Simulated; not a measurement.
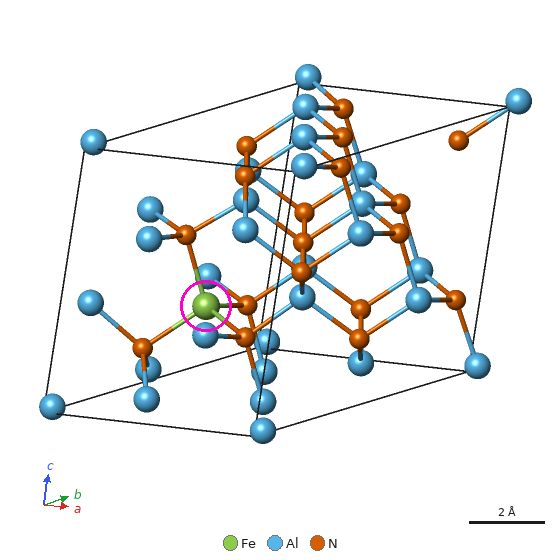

We look at a ball-and-stick model of the crystal from a general direction. The supercell is outlined; an atom on or near a face, edge or corner is repeated at each equivalent position. The host is AlN, in a cell of 36 sites, and the cell carries a charge of -1. A ring marks the defect's site.

Describe the defect.

Iron on an aluminium site (a substitutional impurity). It is bonded to four N in a tetrahedral arrangement at about 2.0 Å.

Calculation details: DFT PBE, scalar-relativistic, plane waves, PAW; a cutoff energy of 420 eV, k-grid 2×2×2, Gaussian smearing of 0.01 eV, collinear spins.

Does the defective cell carry a moment?

Yes, a net moment of 4.0 μB per cell in this solution.

The atoms were relaxed in the host's cell with the program, DFT PBE, scalar-relativistic, plane waves, PAW.

Cost: the PBE relaxation behind this (36 atoms in its input) needed 3.5 min on 4 threads of Arm Neoverse V2, with a peak memory of 1.2 GiB. The machine was shared with other jobs. The program was a development build.
